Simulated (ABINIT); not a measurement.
**Optical-spectrum calculation of Si (part 2 of 2)**

The same run, continued: Si (I4₁/amd, 2 atoms in the cell); Kohn-Sham DFT of a periodic cell, LDA, PseudoDojo NC SR LDA v0.4.1 standard, no spin polarisation (ABINIT 10.8.3); cutoff 380.96 eV, 12×12×12 k-mesh, fermi-dirac of 0.05 eV. The structure derives from a Materials Project entry.

Geometry of the input (Å; fractional positions):
```
-2.3714  2.3714  1.3293
2.3714  -2.3714  1.3293
2.3714  2.3714  -1.3293
Si 0.5000  0.5000  0.0000
Si 0.2500  0.7500  0.5000
```

Output, continued:
```
--- !ResultsGS
iteration_state: {dtset: 1, }
comment   : Summary of ground state results
lattice_vectors:
- [ -4.4812442,   4.4812442,   2.5119475, ]
- [  4.4812442,  -4.4812442,   2.5119475, ]
- [  4.4812442,   4.4812442,  -2.5119475, ]
lattice_lengths: [   6.81711,    6.81711,    6.81711, ]
lattice_angles: [ 97.803,  97.803, 136.757, ] # degrees, (23, 13, 12)
lattice_volume:   2.0177520E+02
convergence: {deltae:  1.066E-14, res2:  5.122E-15, residm:  1.004E-04, diffor: null, }
etotal    :  -8.50948449E+00
entropy   :   0.00000000E+00
fermie    :   2.93435321E-01
cartesian_stress_tensor: # hartree/bohr^3
- [ -5.98922780E-06,   0.00000000E+00,   0.00000000E+00, ]
- [  0.00000000E+00,  -5.98922780E-06,   0.00000000E+00, ]
- [  0.00000000E+00,   0.00000000E+00,   1.22590251E-04, ]
pressure_GPa:  -1.0848E+00
xred      :
- [  5.0000E-01,   5.0000E-01,   2.1210E-17, Si]
- [  2.5000E-01,   7.5000E-01,   5.0000E-01, Si]
cartesian_forces: # hartree/bohr
- [ -0.00000000E+00,  -0.00000000E+00,  -0.00000000E+00, ]
- [ -0.00000000E+00,  -0.00000000E+00,  -0.00000000E+00, ]
force_length_stats: {min:   0.00000000E+00, max:   0.00000000E+00, mean:   0.00000000E+00, }
...

 Integrated electronic density in atomic spheres:
 ------------------------------------------------
 Atom  Sphere_radius  Integrated_density
    1        2.00000          1.74939679
    2        2.00000          1.74939679
================================================================================

 ----iterations are completed or convergence reached----

 Mean square residual over all n,k,spin=   30.202E-08; max=  10.042E-05
 reduced coordinates (array xred) for    2 atoms
       0.500000000000      0.500000000000      0.000000000000
       0.250000000000      0.750000000000      0.500000000000
 rms dE/dt=  0.0000E+00; max dE/dt=  0.0000E+00; dE/dt below (all hartree)
    1       0.000000000000      0.000000000000      0.000000000000
    2       0.000000000000      0.000000000000      0.000000000000

 cartesian coordinates (angstrom) at end:
    1     -0.00000000000000     0.00000000000000     1.32926538902208
    2      2.37137230287659     0.00000000000000     0.66463269451104

 cartesian forces (hartree/bohr) at end:
    1     -0.00000000000000    -0.00000000000000    -0.00000000000000
    2     -0.00000000000000    -0.00000000000000    -0.00000000000000
 frms,max,avg= 0.0000000E+00 0.0000000E+00   0.000E+00  0.000E+00  0.000E+00 h/b

 cartesian forces (eV/Angstrom) at end:
    1     -0.00000000000000    -0.00000000000000    -0.00000000000000
    2     -0.00000000000000    -0.00000000000000    -0.00000000000000
 frms,max,avg= 0.0000000E+00 0.0000000E+00   0.000E+00  0.000E+00  0.000E+00 e/A
 length scales=  1.000000000000  1.000000000000  1.000000000000 bohr
              =  0.529177210544  0.529177210544  0.529177210544 angstroms
 Fermi (or HOMO) energy (hartree) =   0.29344   Average Vxc (hartree)=  -0.39901
 Eigenvalues (hartree) for nkpt= 163  k points:
 kpt#   1, nband=  8, wtk=  0.00058, kpt=  0.0000  0.0000  0.0000 (reduced coord)
  -0.21809    0.20225    0.20225    0.22528    0.35058    0.56741    0.62163    0.62310
      occupation numbers for kpt#   1
   2.00000    2.00000    2.00000    2.00000    0.00000    0.00000    0.00000    0.00000
 prteigrs : prtvol=0 or 1, do not print more k-points.

--- !EnergyTerms
iteration_state     : {dtset: 1, }
comment             : Components of total free energy in Hartree
kinetic             :  3.15876906568205E+00
hartree             :  8.92364841383571E-02
xc                  : -3.15160060427499E+00
Ewald energy        : -9.82209177547456E+00
psp_core            :  5.28908586094931E-01
local_psp           : -6.05150684984425E-01
non_local_psp       :  1.29266810214848E+00
internal            : -8.50926082667016E+00
'-kT*entropy'       : -2.23660759126199E-04
total_energy        : -8.50948448742929E+00
total_energy_eV     : -2.31554869141622E+02
band_energy         :  7.18129250700192E-01
...

 Cartesian components of stress tensor (hartree/bohr^3)
  sigma(1 1)= -5.98922780E-06  sigma(3 2)=  0.00000000E+00
  sigma(2 2)= -5.98922780E-06  sigma(3 1)=  0.00000000E+00
  sigma(3 3)=  1.22590251E-04  sigma(2 1)=  0.00000000E+00

-Cartesian components of stress tensor (GPa)         [Pressure= -1.0848E+00 GPa]
- sigma(1 1)= -1.76209165E-01  sigma(3 2)=  0.00000000E+00
- sigma(2 2)= -1.76209165E-01  sigma(3 1)=  0.00000000E+00
- sigma(3 3)=  3.60672970E+00  sigma(2 1)=  0.00000000E+00

================================================================================
== DATASET  2 ==================================================================

--- !DatasetInfo
iteration_state: {dtset: 2, }
dimensions: {natom: 2, nkpt: 163, mband: 14, nsppol: 1, nspinor: 1, nspden: 1, mpw: 520, }
cutoff_energies: {ecut:  14.0, pawecutdg:  -1.0, }
electrons: {nelect:   8.00000000E+00, charge:   0.00000000E+00, occopt:   3.00000000E+00, tsmear:   1.83747000E-03, }
meta: {optdriver: 0, ionmov: 0, optcell: 0, iscf: -3, paral_kgb: 0, }
...

 mkfilename : getden/=0, take file _DEN from output of DATASET   1.

 Exchange-correlation functional for the present dataset will be:
  LDA: Perdew-Wang 92 LSD fit to Ceperley-Alder data - ixc=7
  J.P.Perdew and Y.Wang, PRB 45, 13244 (1992)

 Real(R)+Recip(G) space primitive vectors, cartesian coordinates (Bohr,Bohr^-1):
 R(1)= -4.4812442  4.4812442  2.5119475  G(1)=  0.0000000  0.1115762  0.1990487
 R(2)=  4.4812442 -4.4812442  2.5119475  G(2)=  0.1115762  0.0000000  0.1990487
 R(3)=  4.4812442  4.4812442 -2.5119475  G(3)=  0.1115762  0.1115762  0.0000000
 Unit cell volume ucvol=  2.0177520E+02 bohr^3
 Angles (23,13,12)=  9.78034512E+01  9.78034512E+01  1.36756567E+02 degrees

 getcut: wavevector=  0.0000  0.0000  0.0000  ngfft=  24  24  24
         ecut(hartree)=     14.000   => boxcut(ratio)=   2.09330
--------------------------------------------------------------------------------

================================================================================

--- !BeginCycle
iteration_state: {dtset: 2, }
solver: {iscf: -3, nstep: 120, nline: 4, wfoptalg: 0, }
tolerances: {tolwfr: 1.00E-12, }
...

     iter   Etot(hartree)      deltaE(h)  residm     vres2
 Non-SCF case, kpt    1 (  0.00000  0.00000  0.00000), residuals and eigenvalues=
  3.82E-13  3.21E-13  7.78E-13  3.84E-13  1.72E-13  4.97E-13  3.61E-13  2.82E-13
  1.53E-13  4.04E-13  9.59E-13  5.78E-11  1.96E-08  7.88E-08
 -2.1809E-01  2.0225E-01  2.0225E-01  2.2528E-01  3.5058E-01  5.6741E-01
  6.2158E-01  6.2310E-01  6.2310E-01  6.6942E-01  6.8181E-01  7.7096E-01
  7.9428E-01  7.9428E-01
 prteigrs : prtvol=0 or 1, do not print more k-points.

--- !ResultsGS
iteration_state: {dtset: 2, }
comment   : Summary of ground state results
lattice_vectors:
- [ -4.4812442,   4.4812442,   2.5119475, ]
- [  4.4812442,  -4.4812442,   2.5119475, ]
- [  4.4812442,   4.4812442,  -2.5119475, ]
lattice_lengths: [   6.81711,    6.81711,    6.81711, ]
lattice_angles: [ 97.803,  97.803, 136.757, ] # degrees, (23, 13, 12)
lattice_volume:   2.0177520E+02
convergence: {deltae:  0.000E+00, res2:  0.000E+00, residm:  9.993E-13, diffor:  0.000E+00, }
etotal    :  -8.50948449E+00
entropy   :   0.00000000E+00
fermie    :   2.93435321E-01
cartesian_stress_tensor: null
pressure_GPa: null
xred      :
- [  5.0000E-01,   5.0000E-01,   2.1210E-17, Si]
- [  2.5000E-01,   7.5000E-01,   5.0000E-01, Si]
cartesian_forces: null
force_length_stats: {min: null, max: null, mean: null, }
...

 Integrated electronic density in atomic spheres:
 ------------------------------------------------
 Atom  Sphere_radius  Integrated_density
    1        2.00000          1.74939678
    2        2.00000          1.74939678
================================================================================

 ----iterations are completed or convergence reached----

 Mean square residual over all n,k,spin=   45.997E-14; max=  99.934E-14
 reduced coordinates (array xred) for    2 atoms
       0.500000000000      0.500000000000      0.000000000000
       0.250000000000      0.750000000000      0.500000000000

 cartesian coordinates (angstrom) at end:
    1     -0.00000000000000     0.00000000000000     1.32926538902208
    2      2.37137230287659     0.00000000000000     0.66463269451104
 length scales=  1.000000000000  1.000000000000  1.000000000000 bohr
              =  0.529177210544  0.529177210544  0.529177210544 angstroms
 Eigenvalues (hartree) for nkpt= 163  k points:
 kpt#   1, nband= 14, wtk=  0.00058, kpt=  0.0000  0.0000  0.0000 (reduced coord)
  -0.21809    0.20225    0.20225    0.22528    0.35058    0.56741    0.62158    0.62310
   0.62310    0.66942    0.68181    0.77096    0.79428    0.79428
      occupation numbers for kpt#   1
   2.00000    2.00000    2.00000    2.00000    0.00000    0.00000    0.00000    0.00000
   0.00000    0.00000    0.00000    0.00000    0.00000    0.00000
 prteigrs : prtvol=0 or 1, do not print more k-points.

--- !EnergyTerms
iteration_state     : {dtset: 2, }
comment             : Components of total free energy in Hartree
kinetic             :  3.15876905453089E+00
hartree             :  8.92364841383571E-02
xc                  : -3.15160060427499E+00
Ewald energy        : -9.82209177547456E+00
psp_core            :  5.28908586094931E-01
local_psp           : -6.05150684984425E-01
non_local_psp       :  1.29266811117356E+00
internal            : -8.50926082879624E+00
'-kT*entropy'       : -2.23660759838116E-04
total_energy        : -8.50948448955607E+00
...

--- !EnergyTermsDC
iteration_state     : {dtset: 2, }
comment             : '"Double-counting" decomposition of free energy'
band_energy         :  7.18129250758254E-01
Ewald energy        : -9.82209177547456E+00
psp_core            :  5.28908586094931E-01
xc_dc               :  6.57931119529920E-02
internal            : -8.50926082666838E+00
'-kT*entropy'       : -2.23660759838116E-04
total_energy_dc     : -8.50948448742822E+00
...

================================================================================
== DATASET  3 ==================================================================

--- !DatasetInfo
iteration_state: {dtset: 3, }
dimensions: {natom: 2, nkpt: 163, mband: 10, nsppol: 1, nspinor: 1, nspden: 1, mpw: 520, }
cutoff_energies: {ecut:  14.0, pawecutdg:  -1.0, }
electrons: {nelect:   8.00000000E+00, charge:   0.00000000E+00, occopt:   3.00000000E+00, tsmear:   1.83747000E-03, }
meta: {optdriver: 8, wfk_task: 7, }
...

 mkfilename : getwfk/=0, take file _WFK from output of DATASET   2.

 Exchange-correlation functional for the present dataset will be:
  LDA: Perdew-Wang 92 LSD fit to Ceperley-Alder data - ixc=7
  J.P.Perdew and Y.Wang, PRB 45, 13244 (1992)

--------------------------------------------------------------------------------

 Computation of velocity matrix elements (DDK)

 Parameters extracted from the Abinit header:
    ecut:     14.0
    nkpt:    1728
    mband:   14
    nsppol:  1
    nspinor: 1
    useylm:  0
    inclvkb: 2
    bmin: 1, bmax: 14
    Computing diagonal and off-diagonal matrix elements
    Between band index bmin: 1, bmax: 14

== END DATASET(S) ==============================================================
================================================================================

 -outvars: echo values of variables after computation  --------
            acell      1.0000000000E+00  1.0000000000E+00  1.0000000000E+00 Bohr
           etotal1    -8.5094844874E+00
           etotal2    -8.5094844874E+00
           etotal3     0.0000000000E+00
            fcart1    -0.0000000000E+00 -0.0000000000E+00 -0.0000000000E+00
                      -0.0000000000E+00 -0.0000000000E+00 -0.0000000000E+00
            fcart3     0.0000000000E+00  0.0000000000E+00  0.0000000000E+00
                       0.0000000000E+00  0.0000000000E+00  0.0000000000E+00
            rprim     -4.4812441950E+00  4.4812441950E+00  2.5119475339E+00
                       4.4812441950E+00 -4.4812441950E+00  2.5119475339E+00
                       4.4812441950E+00  4.4812441950E+00 -2.5119475339E+00
           strten1    -5.9892277951E-06 -5.9892277951E-06  1.2259025083E-04
                       0.0000000000E+00  0.0000000000E+00  0.0000000000E+00
           strten3     0.0000000000E+00  0.0000000000E+00  0.0000000000E+00
                       0.0000000000E+00  0.0000000000E+00  0.0000000000E+00
           xangst     -5.3067824853E-17  1.5366074069E-16  1.3292653890E+00
                       2.3713723029E+00  0.0000000000E+00  6.6463269451E-01
             xred      5.0000000000E-01  5.0000000000E-01  2.1209852985E-17
                       2.5000000000E-01  7.5000000000E-01  5.0000000000E-01
 Calculation completed.
```

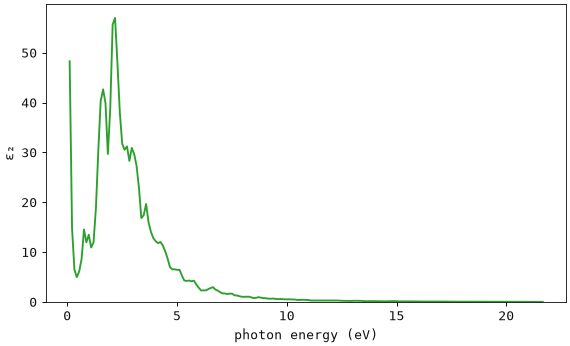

Fig. 1: Imaginary part of the dielectric function (first component that the program prints). The highest peak, 57.0, lies at 2.18 eV.

Run time: the ABINIT run behind this (2 atoms in its input) took 43 s of wall time on one thread of Arm Neoverse V1. The host was shared with other jobs, which can slow a run.
